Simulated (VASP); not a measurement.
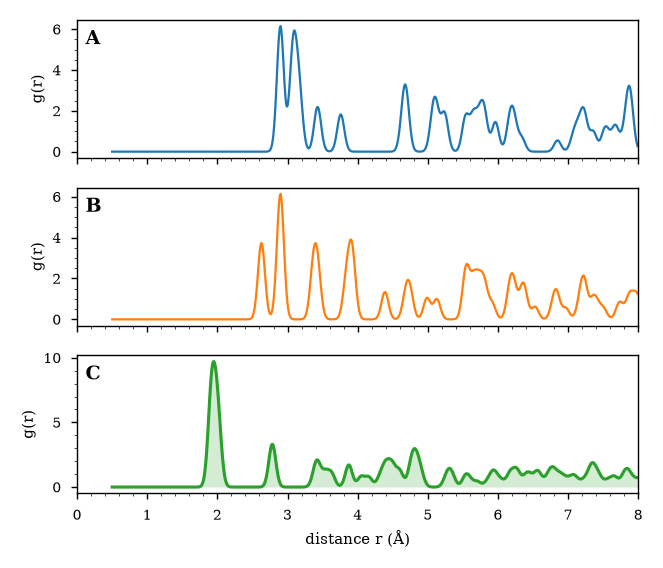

Partial pair correlation functions g(r) computed from the static structure of CuO, each distance broadened by a Gaussian of σ = 0.05 Å. It is based on an entry of the Crystallography Open Database, as set up for an electronic-structure calculation.

```
Cu O
1.0
     4.68930    0.00000    0.00000
     0.00000    3.42680    0.00000
    -0.86055    0.00000    5.05944
Cu O
4 4
Cartesian
  0.7420 2.5811 2.5297
  1.1723 0.8457 0.0000
  3.0867 0.8677 2.5297
  3.5170 2.5591 0.0000
  1.6421 0.2841 3.8133
  2.0724 3.1427 1.2836
  3.9868 1.9975 3.8133
  4.4171 1.4293 1.2836
```

The panels are unlabelled. Name the pair for each.

Answer. panel A is Cu–Cu (first distance 2.90 Å); panel B is O–O (first distance 2.63 Å); panel C is Cu–O (first distance 1.91–1.93 Å).

Give the first two coordination shells of each pair (distances closer than 0.12 Å counted as one shell; neighbours averaged over all atoms of the first element).

Answer.
| pair | first shell (Å) | neighbours in it | second shell (Å) | neighbours in the second |
| --- | --- | --- | --- | --- |
| Cu–Cu | 2.90 | 4 Cu per Cu | 3.07–3.17 | 6 |
| O–O | 2.63 | 2 O per O | 2.90 | 4 |
| Cu–O | 1.91–2.02 | 4 O per Cu | 2.78–2.79 | 2 |

The PBE single point behind this (4 atoms in its input) took 2.5 min of wall time on one MPI rank of Intel Xeon Platinum 8488C (Sapphire Rapids). The command was `mpirun -np 1 vasp_std > vasp.out`. The host was shared with other jobs, which can slow a run.
